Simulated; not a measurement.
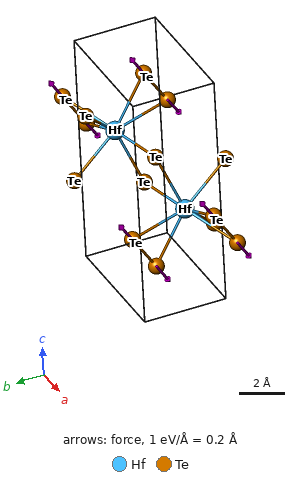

Starting geometry of crystalline HfTe3 (a generated structure, set up in P2_1/m) (coarse preliminary run) with the computed forces as purple arrows. A ball-and-stick model of the cell of the calculation, seen from a free direction.

Case: S → Te on all its sites, cell and atoms relaxed.

All numbers below come from an electronic-structure code, DFT PBE, scalar-relativistic, plane waves, PAW. (plane-wave cutoff 420 eV; k-point mesh 4 × 6 × 2; occupations gaussian; smearing width 0.1 eV; no spin polarisation; cell and atoms relaxed; force threshold 0.05 eV/Å; at most 60 steps)

What follows when this structure is relaxed?

It isn't relaxed: the largest force vector, on Te atoms, is 6.88 eV/Å. The final displacements follow the starting forces only in part (cosine between the two patterns 0.66). The largest moves relative to the cell, 0.38 Å, are those of Te atoms. By element the largest moves are Te 0.38 Å, Hf 0.21 Å. Cell: a 5.835 → 6.006 Å (+2.9 %), b 4.097 → 3.837 Å (−6.3 %), c 11.135 → 10.606 Å (−4.8 %), β 96.1° → 95.3°. Volume −8.1 %. Some distances before and after: Te–Te 2.372 → 2.926 Å, Te–Te 3.463 → 3.080 Å, Hf–Te 3.093 → 3.223 Å, Hf–Te 2.939 → 2.960 Å. Among the angles between lasting bonds that change: Hf–Te–Hf 88.4° → 80.8°, Hf–Te–Te 66.4° → 60.3°, Hf–Te–Hf 141.2° → 138.0°. The space group stays P2_1/m (No. 11). After 6 accepted moves (8 points after the start) the energy has fallen by 291 meV per atom. Largest force component: 6.9 eV/Å at the start, 0.044 eV/Å at the end. The pressure goes from 6.91 to −0.17 GPa. The line search rejected the trial step at point 5 of the run, counted from 0. At 1 point the geometry stayed and the basis and grid were re-selected for the new cell (energy shift of 0.4 meV per atom at most each time).

Timing: a run of the PBE cell relaxation behind this (8 atoms in its input) took 93 s of wall time on 2 threads of Intel Xeon 6975P-C (Granite Rapids), with a peak memory of 0.91 GiB. Launch command: `dft run input.yaml --threads 2 --pin off --max-ram 5120MiB --backend cpu --events-out ev --progress --plain --runs-dir out`. The host was shared, and the program was a development build.
